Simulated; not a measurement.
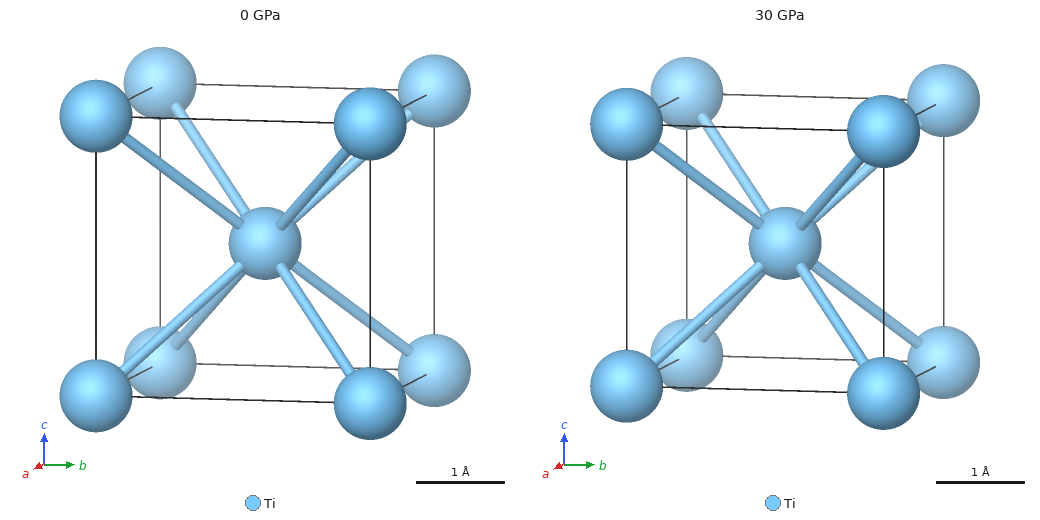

Ti, body-centred cubic (W type), space group Im-3m (No. 229), relaxed (cell and atoms) under a series of hydrostatic pressures; the conventional cell is drawn at the lowest and the highest, to one scale (sticks follow a distance rule). The start was a measured structure from the Crystallography Open Database. This isn't the form of Ti at room conditions, which is hcp.

Alike in all runs: unnamed code; functional PBEsol; potentials built-in PAW; cutoff 420 eV; k mesh 11 × 11 × 11 on the run's cell of 1 atom; occupations fermi-dirac, width 0.05 eV; no spin polarisation; no spin-orbit coupling.

| pressure (GPa) | volume (Å³/atom) | a (Å) |
| --- | --- | --- |
| 0.0 | 16.524 | 3.209 |
| 2.0 | 16.244 | 3.191 |
| 5.0 | 15.859 | 3.165 |
| 10.0 | 15.290 | 3.127 |
| 20.0 | ? | ? |
| 30.0 | 13.585 | 3.006 |

Q: What equation of state do the given rows imply, and what volume does it predict for the missing row?

A: The fit gives V0 = 16.52 Å³/atom, B0 = 115 GPa and B0′ = 3.1, which puts the volume at 20.0 GPa at 14.35 Å³/atom. The run gave volume 14.358 Å³/atom; a 3.062 Å.

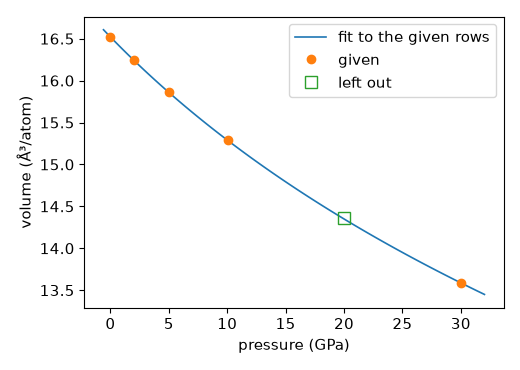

Volume against pressure, with the fit. The structure was kept in its own symmetry, so a change to another phase within this range wouldn't be seen.

Caveat: the plane-wave basis is chosen anew once the cell has moved, so the energies of steps on either side of that aren't comparable.

Timing: 6 timed runs behind this (PBEsol cell relaxation) took 1.9 to 2.2 s of wall time each (median 2 s), on 2 threads of Intel Xeon Platinum 8488C (Sapphire Rapids). Launch command: `dft run input.yaml --threads 2 --pin off --max-ram 5632MiB --backend cpu --events-out ev --progress --plain --runs-dir out`. The hosts were shared with other jobs. The program was a development build.
